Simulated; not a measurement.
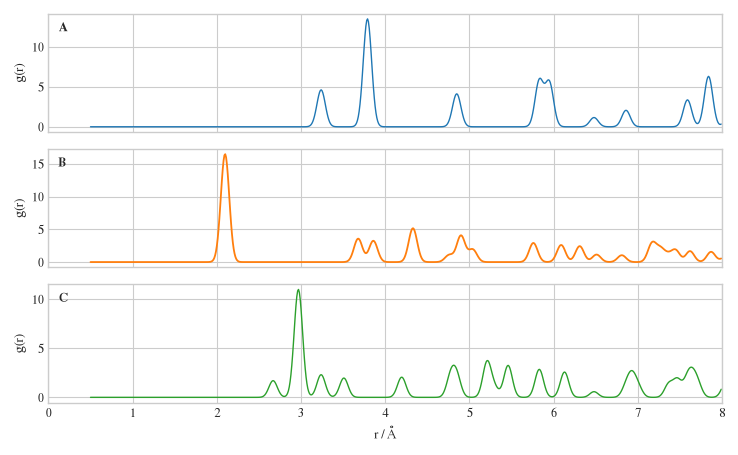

Partial pair correlation functions g(r) computed from the static structure of ZrO2, each distance broadened by a Gaussian of σ = 0.05 Å. It is based on coordinates from a relaxation with DFT PBEsol, scalar-relativistic, plane waves, PAW; the starting structure was generated, so it need not be a known form of this composition.

```cif
data_structure
_symmetry_space_group_name_H-M 'P4_2/mnm'
_symmetry_Int_Tables_number 136
_cell_length_a 4.8511
_cell_length_b 4.8511
_cell_length_c 3.2405
_cell_angle_alpha 90.000
_cell_angle_beta 90.000
_cell_angle_gamma 90.000
_cell_volume 76.26
loop_
_atom_site_label
_atom_site_type_symbol
_atom_site_symmetry_multiplicity
_atom_site_Wyckoff_symbol
_atom_site_fract_x
_atom_site_fract_y
_atom_site_fract_z
_atom_site_occupancy
Zr1 Zr 2 a 0.50000 0.50000 0.50000 1
O1 O 4 f 0.69432 0.69432 0.00000 1
```

> Assign each lettered curve to its atom pair.

panel A is Zr–Zr (first distance 3.24 Å); panel B is Zr–O (first distance 2.10 Å); panel C is O–O (first distance 2.67 Å).

> Give the first two coordination shells of each pair (distances closer than 0.12 Å counted as one shell; neighbours averaged over all atoms of the first element).

| pair | first shell (Å) | neighbours in it | second shell (Å) | neighbours in the second |
| --- | --- | --- | --- | --- |
| Zr–Zr | 3.24 | 2 Zr per Zr | 3.79 | 8 |
| Zr–O | 2.10 | 6 O per Zr | 3.68 | 4 |
| O–O | 2.67 | 1 O per O | 2.97 | 8 |

The PBEsol cell relaxation behind this (6 atoms in its input) took 20 s on one thread (processor not recorded). The program was a development build.
